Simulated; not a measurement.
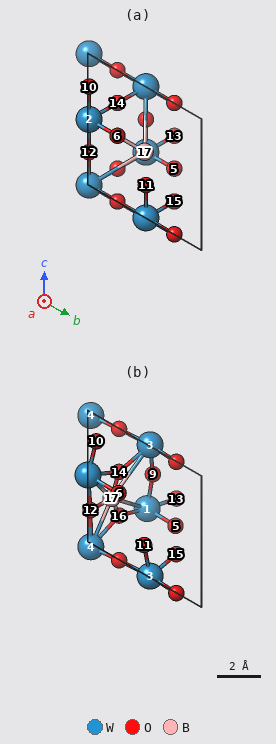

The structure of a defect cell of composition BW4O12 (cell charge +1) before (top) and after (bottom) a relaxation, at one scale.

Style: ball-and-stick. Shown: the cell of the calculation (origin shifted), along the a axis.

Case: B interstitial, charge +1, atoms relaxed.

Method: DFT PBE, scalar-relativistic, plane waves, PAW. Settings: plane-wave cutoff 420 eV; k-point mesh 3 × 3 × 3; occupations gaussian; smearing width 0.02 eV; no spin polarisation; atoms relaxed in a fixed cell; force threshold 0.02 eV/Å; at most 60 steps.

Q: Describe what moved and what it gained.

A: The atom that moves furthest is the B atom (1.80 Å roughly along [−2 −3 −1]). By element the largest moves are B 1.80 Å, O 0.65 Å, W 0.26 Å. The lattice vectors keep their values. Among the contacts that change: B–O 2.658 → 1.365 Å, B–O 2.645 → 1.419 Å, B–W 3.268 → 2.537 Å, O–W 1.913 → 2.142 Å. New near contacts form: B–O (2.64 → 1.42 Å), B–O (2.65 → 1.36 Å), B–O (2.66 → 1.36 Å). Among the angles between lasting bonds that change: W–O–W 180.0° → 141.2°, W–O–W 180.0° → 151.3°, O–W–O 90.0° → 66.5°. Over 27 accepted moves (30 points after the start) the energy falls by 6.975 eV per cell of the calculation. The largest force component goes from 0.2 to 0.0098 eV/Å. The line search rejected the trial step at point 23 of the run, counted from 0. 2 steps only repeated the SCF at the same geometry. The run took 6.9 min on 4 threads of Arm Neoverse V1, with other jobs on the host, peak memory 0.99 GiB.

Limits of the set-up: the periodic images lie only 6.6 Å apart, so the values are limited by the cell's size; the cell is charged, on a uniform background, and energies carry no finite-size correction.
